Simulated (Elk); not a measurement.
System: GaN (space group F-43m).

Computed with Elk 11.2.3 (patched build): all-electron LAPW DFT, no spin polarisation; energies at scaled volumes of the given cell, shape and fractions fixed, counted from the fit's minimum, third-order Birch-Murnaghan fit. All runs: no spin polarisation.

- k mesh: 10×10×10
- occupations: Fermi–Dirac
- smearing width: 0.05 eV
- potentials: APW+lo converged

Predict the energy against volume, with one curve for each functional. The cases: PBEsol; LDA.

The fitted equilibrium volumes, smallest first, are LDA 11.078, PBEsol 11.385 Å³/atom. The fitted bulk moduli, smallest first, are PBEsol 188.3, LDA 201.7 GPa.

PBEsol:
| volume (Å³/atom) | energy (meV/atom) |
| --- | --- |
| 10.76 | 22.51 |
| 10.99 | 8.75 |
| 11.21 | 1.53 |
| 11.44 | 0.18 |
| 11.67 | 4.09 |
| 11.90 | 12.73 |
| 12.13 | 25.60 |

LDA:
| volume (Å³/atom) | energy (meV/atom) |
| --- | --- |
| 10.76 | 6.14 |
| 10.99 | 0.48 |
| 11.21 | 1.06 |
| 11.44 | 7.19 |
| 11.67 | 18.33 |
| 11.90 | 33.95 |
| 12.13 | 53.55 |

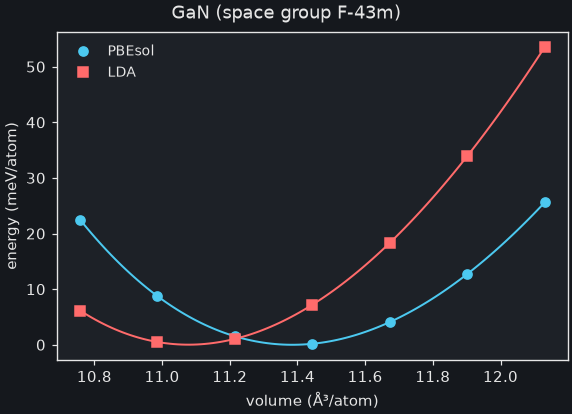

Wall-clock times with 2 atoms in the input: LDA equation of state, 6.3 min on 4 threads of AMD EPYC 9R45 (Zen 5); PBEsol single point, 14 min on 4 threads of Intel Xeon Platinum 8259CL (Skylake/Cascade Lake). Launch command: `OMP_NUM_THREADS=4 elk`. The times give a sense of scale, and aren't a controlled comparison. The hosts were shared, so the times are rough.
